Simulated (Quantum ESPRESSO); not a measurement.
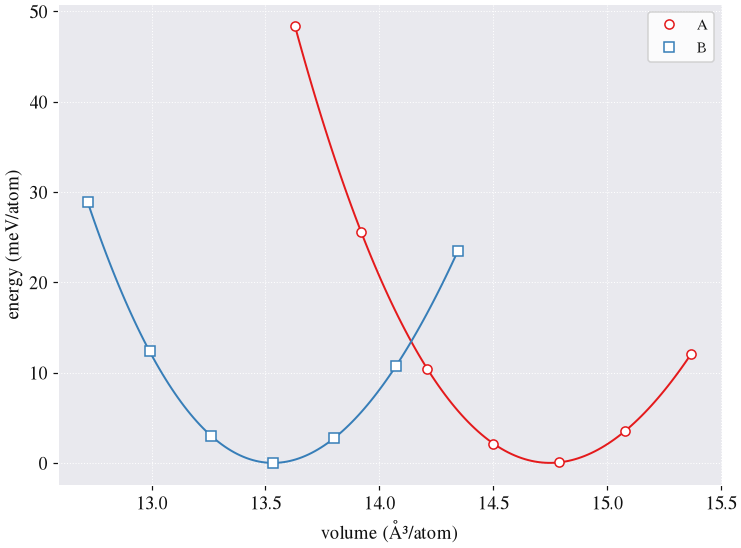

The figure compares two calculations of the energy against volume, each curve from its own zero. The first is for YN, space group Fm-3m (No. 225).

The cell holds 2 atoms.

Calculation (Quantum ESPRESSO 7.5): plane-wave DFT, no spin polarisation; energies at scaled volumes of the given cell, shape and fractions fixed, counted from the fit's minimum, third-order Birch-Murnaghan fit. Level: PBE.

- k mesh: 9×9×9
- occupations: Fermi–Dirac
- smearing width: 0.05 eV
- potentials: SSSP 1.3 efficiency PBE
- wave cutoff: 816.3 eV
- density cutoff: 6531 eV

In the second, Y is replaced by Lu on all its sites, which gives LuN in the same structure. The second calculation uses k mesh 10×10×10.

Which of A and B is the second calculation, and what did the change do?

Answer. B. The equilibrium volume falls from 14.75 to 13.53 Å³/atom (−8.3 %) and the bulk modulus rises from 159 to 170 GPa (+6.9 %).

V0 and the bulk modulus come from third-order Birch–Murnaghan fits.

Of two timed runs behind this (PBE equation of state; inputs of 2 atoms), the shorter took 3.4 min of wall time and the longer 5.8 min, on one thread of Arm Neoverse N1 or Arm Neoverse V1. Launch command: `OMP_NUM_THREADS=1 pw.x -in pw.in > pw.out`. The hosts were shared with other jobs.
